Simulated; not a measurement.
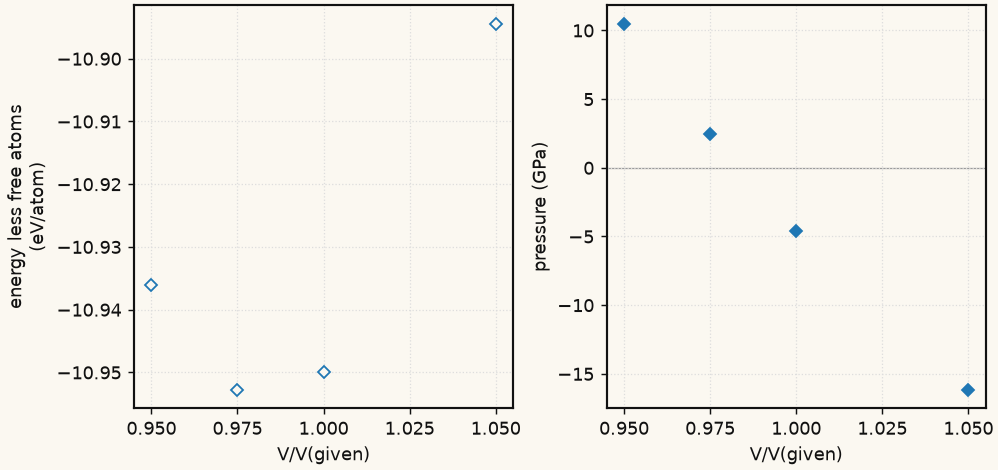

The plot gives the computed energy less free atoms and pressure against V/V(given) for W, space group Fm-3m (No. 225).

Cell as given: a = 2.871 Å, b = 2.871 Å, c = 2.871 Å, α = 60.00°, β = 60.00°, γ = 60.00°; 1 atom.

How it was computed, with an electronic-structure code: periodic Kohn-Sham DFT of a crystal at fixed atoms, scaled to the stated factor times the given cell; pressure positive in compression, energy less spherical unpolarised free atoms. Level: PBE.

method all-electron LAPW; relativity scalar; k mesh 14×14×14; occupations Fermi–Dirac; smearing width 0.05 eV; basis error target 0.25 (meV/atom); nucleus Gaussian.

V(given) is 16.73 Å³/atom.

The point at V/V(given) 1.025 is left out of the plot. What does the calculation give there?

| V/V(given) | energy less free atoms (eV/atom) | pressure (GPa) |
| --- | --- | --- |
| 1.025 | −10.9297 | −10.8 |

Keep in mind: no spin-orbit coupling on heavy atoms.

Timing: 5 timed runs behind this took 16 to 25 s of wall time each (median 17 s), on one thread of Arm Neoverse V2. The hosts were shared, so the times are rough. The program was a development build.
